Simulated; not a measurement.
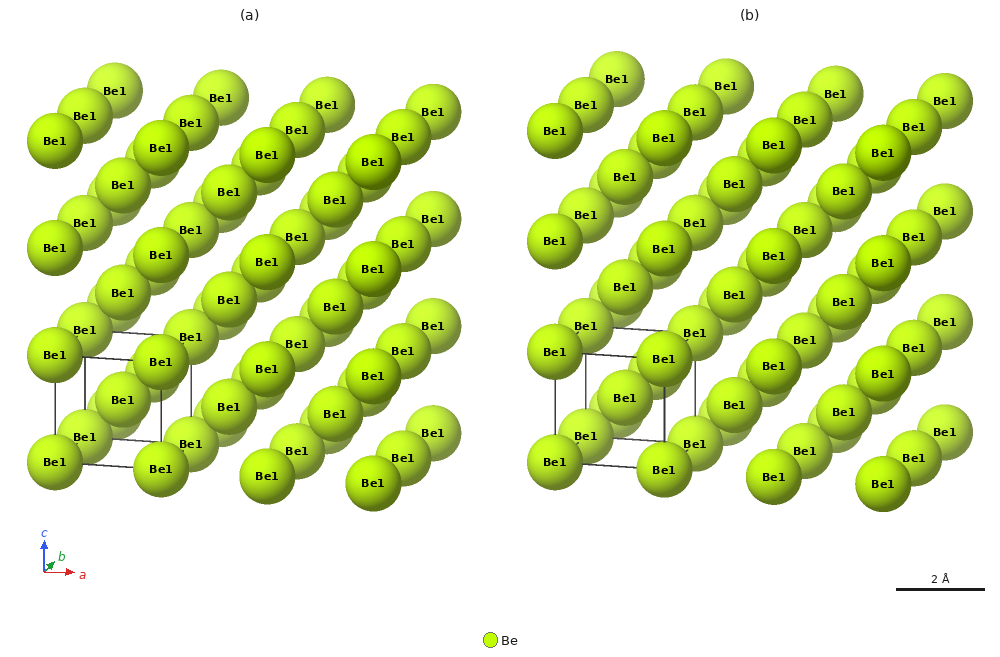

Left: a symmetric starting cell of Be. Right: the same structure after one change, at the same scale. A spheres-only model of the conventional cell (2 times the calculation's cell), repeated 3 × 2 × 3 with one cell outlined, seen slightly off an axis. Lengths and directions refer to the drawn axes.

Theory: DFT PBE, scalar-relativistic, plane waves, PAW. Settings: plane-wave cutoff 420 eV; k-point mesh 24 × 24 × 24; occupations gaussian; smearing width 0.1 eV; no spin polarisation.

**Which change leads from the left to the right?**

All lengths are scaled by +3.1 % (volume +9.5 %), the atoms keeping their fractional coordinates. No relaxation follows. The starting cell wasn't computed here and needn't be at equilibrium, so the pressure needn't be due to the change alone.

**What does the change do?**

The pressure is −10.2 GPa (not all of it need come from the change, since the unchanged cell can be under pressure at this level too). All forces vanish by symmetry. Some distances before and after: Be–Be 2.170 → 2.237 Å. The space group stays Im-3m (No. 229).

The PBE single point behind this took 5.5 s of wall time on one thread (processor not recorded). Command: `dft run input.yaml --threads 1 --pin off --max-ram 1331MiB --backend cpu --events-out ev --progress --plain --runs-dir out`. The program was a development build.
